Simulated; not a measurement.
Read the following structure.

```cif
data_structure
_symmetry_space_group_name_H-M 'P 1'
_symmetry_Int_Tables_number 1
_cell_length_a 4.1351
_cell_length_b 4.1351
_cell_length_c 4.1351
_cell_angle_alpha 90.000
_cell_angle_beta 90.000
_cell_angle_gamma 90.000
_cell_volume 70.70
loop_
_atom_site_label
_atom_site_type_symbol
_atom_site_fract_x
_atom_site_fract_y
_atom_site_fract_z
_atom_site_occupancy
Ti1 Ti 0.00000 0.00000 0.00000 1
Ti2 Ti 0.00000 0.50000 0.50000 1
Ti3 Ti 0.50000 0.00000 0.50000 1
Ti4 Ti 0.50000 0.50000 0.00000 1
```

Describe what this structure looks like.

Answer. The element is titanium. The symmetry is that of Fm-3m (No. 225), on a face-centred cubic lattice. Structure type: face-centred cubic (Cu type). The cell holds four atoms. The Ti atoms are each bonded to twelve Ti in a cuboctahedral arrangement at 2.92 Å. The bonds build a three-dimensional framework.

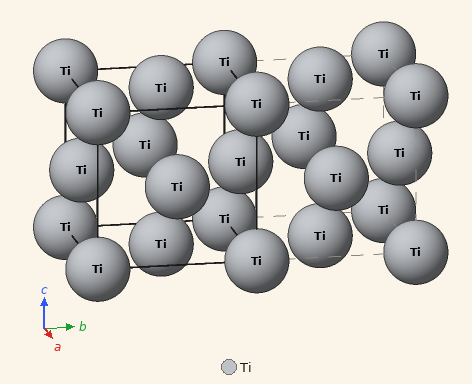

We look at a spheres-only model of the crystal slightly off an axis. The picture spans 1×2×1 cells, one conventional unit cell being drawn with solid lines.

The initial geometry was a measured structure from the Crystallography Open Database. The cell was then strained or its atoms displaced on purpose. It was run through an electronic-structure code as a DFT input.

At this level of theory the run's own cell isn't at rest (stretched, at -10 GPa), so its distances can differ from those at equilibrium, the more so the softer the solid.

A run of the LDA single point behind this took 6 s of wall time on one thread of Intel Xeon Platinum 8488C (Sapphire Rapids), with a peak memory of 0.48 GiB. The command was `dft run input.yaml --threads 1 --pin off --max-ram 2560MiB --backend cpu --events-out ev --progress --plain --runs-dir out`. The host was shared, so the time is rough. The program was a development build.
